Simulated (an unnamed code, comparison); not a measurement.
System: BaSn₅ (hexagonal, AlB2-derived variant), space group P6/mmm (No. 191).

Calculation (unnamed code): density functional and related methods for the ideal system with static nuclei, beside a published experiment.

measurement temperature 300 K.

The measurement: powder x-ray diffraction with Si internal standard; ground flux-grown single crystals, protected from air.

Settings: LDA: 420 eV, k mesh 9×9×6, own relaxed cell; PBE: 420 eV, k mesh 9×9×6, own relaxed cell; PBE+D3(BJ): 420 eV, k mesh 9×9×6, own relaxed cell; PBEsol: 420 eV, k mesh 9×9×6, own relaxed cell; r2SCAN: 500 eV, k mesh 9×9×6, own relaxed cell.

Describe the result: the lattice constant a (P6/mmm, standard setting) by several levels of theory beside the measured value. The cases: LDA; PBE; PBE+D3(BJ); PBEsol; r2SCAN.

The measured value is 5.368 ± 0.004 Å. Nearest: PBE+D3(BJ). From nearest to farthest: PBE+D3(BJ) 5.366 (under 0.05 % off); PBEsol 5.345 (−0.4 %); r2SCAN 5.401 (+0.6 %); PBE 5.446 (+1.4 %); LDA 5.289 (−1.5 %) (values in Å). The measurement lies within the span of the levels: LDA falls short and PBE overshoots, the usual pattern of over- and underbinding.

```tsv
source	lattice constant (Å)
LDA	5.289
PBE	5.446
PBE+D3(BJ)	5.366
PBEsol	5.345
r2SCAN	5.401
measured	5.368
```

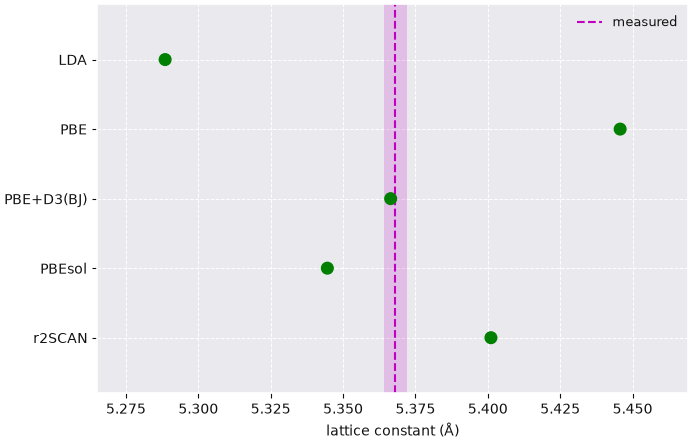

The band shows the stated uncertainty of the measurement.

Caveats: about the measurement: room-temperature value; powder contains residual Sn flux; about the measurement and the calculation: same hexagonal axis of the same phase; measured at room temperature, computed for static nuclei; runs made as convergence tests (coarser mesh, lower cutoff, thinner slab) are left out here.

Notes kept with the whole set of runs made for this paper; some concern runs or levels that aren't shown here:
- Warning in the output of PBE, cutoff lowered to 240 eV probe on 6×6×4, PBE, cutoff lowered to 240 eV relax on 9×9×6, PBE, cutoff lowered to 240 eV tightm on 9×9×6, PBE, cutoff lowered to 240 eV elastic on 9×9×6: Warning: basis.ecutwfc = 240 eV is below the records' recommended 420 eV, and the density's cutoff is lower with it unless basis.ecutrho_ratio is high enough to keep the records' density cutoff: compare with a run at a higher cutoff
- The PBE, cutoff lowered to 240 eV energy-volume fit is poor and is not used.
- Cells, moduli and phonons were computed without spin-orbit coupling.
- The levels marked 'coarse k mesh' or 'cutoff lowered' are unconverged on purpose, to show what the saving costs.
- The runs used are flagged as follows: the cutoff lies below the one recommended for the datasets (PBE, cutoff lowered to 240 eV probe on 6×6×4, PBE, cutoff lowered to 240 eV relax on 9×9×6, PBE, cutoff lowered to 240 eV tightm on 9×9×6, PBE, cutoff lowered to 240 eV elastic on 9×9×6).
- The levels differ in their occupations: smearing of 0.15 eV for PBE, coarse k mesh, PBE, cutoff lowered to 240 eV, PBE, PBEsol, r2SCAN; smearing of 0.1 eV for LDA, PBE+D3(BJ).

Timing: 20 of the runs behind this (unnamed code; inputs of 6 atoms) took 1.7 s to 12 min of wall time each (median 53 s), on 1 to 4 threads of various AMD EPYC and Arm Neoverse processors. Of these: PBEsol single point, 1.7 s on 4 threads; r2SCAN single point, 7.4 s on 4 threads; PBE cell relaxation (5 runs), 5.2 to 85 s each on 1 to 4 threads; PBEsol elastic-constant run, 1.9 min on 4 threads; PBE+D3(BJ) cell relaxation, 2.6 min on 2 threads; r2SCAN elastic-constant run, 12 min on 4 threads. Launch command of the longest: `dft run input.yaml --threads 4 --pin off --max-ram 10240MiB --backend cpu --events-out ev --progress --plain --runs-dir out`. This isn't a like-for-like benchmark. The hosts were shared, so the times are rough. The unnamed code was a development build.
